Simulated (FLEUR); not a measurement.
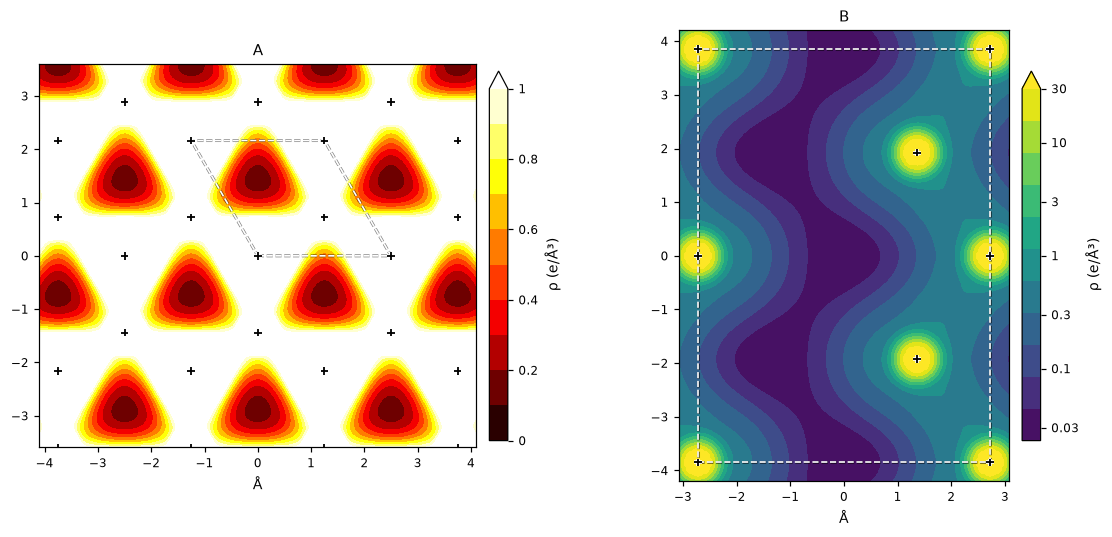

The total electron density of 2 systems, each on a plane through atoms (crosses mark nuclei in the plane).

Computed with Kohn-Sham DFT of a periodic cell, WC, all-electron (FLEUR).

System 1: Si, the (110) plane of the conventional cell. Space group Fd-3m; a cell that goes back to a database of computed crystals (as listed there, or changed since), not necessarily the ambient phase.

```cif
data_structure
_symmetry_space_group_name_H-M 'P 1'
_symmetry_Int_Tables_number 1
_cell_length_a 5.4437
_cell_length_b 5.4437
_cell_length_c 5.4437
_cell_angle_alpha 90.000
_cell_angle_beta 90.000
_cell_angle_gamma 90.000
_cell_volume 161.32
loop_
_atom_site_label
_atom_site_type_symbol
_atom_site_fract_x
_atom_site_fract_y
_atom_site_fract_z
_atom_site_occupancy
Si1 Si 0.00000 0.00000 0.00000 1
Si2 Si 0.50000 0.50000 0.00000 1
Si3 Si 0.50000 0.00000 0.50000 1
Si4 Si 0.00000 0.50000 0.50000 1
Si5 Si 0.25000 0.25000 0.25000 1
Si6 Si 0.75000 0.75000 0.25000 1
Si7 Si 0.75000 0.25000 0.75000 1
Si8 Si 0.25000 0.75000 0.75000 1
```

System 2: BN, the (001) plane of the conventional cell. Space group P6₃/mmc.

```xyz
4
Lattice="2.4982 0.0000 0.0000 -1.2491 2.1635 0.0000 0.0000 0.0000 6.6357" Properties=species:S:1:pos:R:3 pbc="T T T"
N     1.2491    0.7212    1.6589
N     0.0000    1.4424    4.9768
B     1.2491    0.7212    4.9768
B     0.0000    1.4424    1.6589
```

Match each panel to its system.

Panel A is system 2, BN: the plane holds N and B. B–N (1.44 Å): the density is about 1.8 e/Å³ at the midpoint. Panel B is system 1, Si: the plane holds Si. Si–Si (2.36 Å): ρ is about 0.57 e/Å³ halfway.

Time and hardware: of two timed runs behind this (WC band structure; inputs of 2 to 4 atoms), the shorter took 22 s of wall time and the longer 3 min, on one thread of Arm Neoverse V1 or Intel Xeon Platinum 8259CL (Skylake/Cascade Lake). Launch command of the longer: `inpgen -f crystal.txt -profile fastHighL; fleur_MPI; fleur_MPI (bands)`. The hosts were shared, so the times are rough.
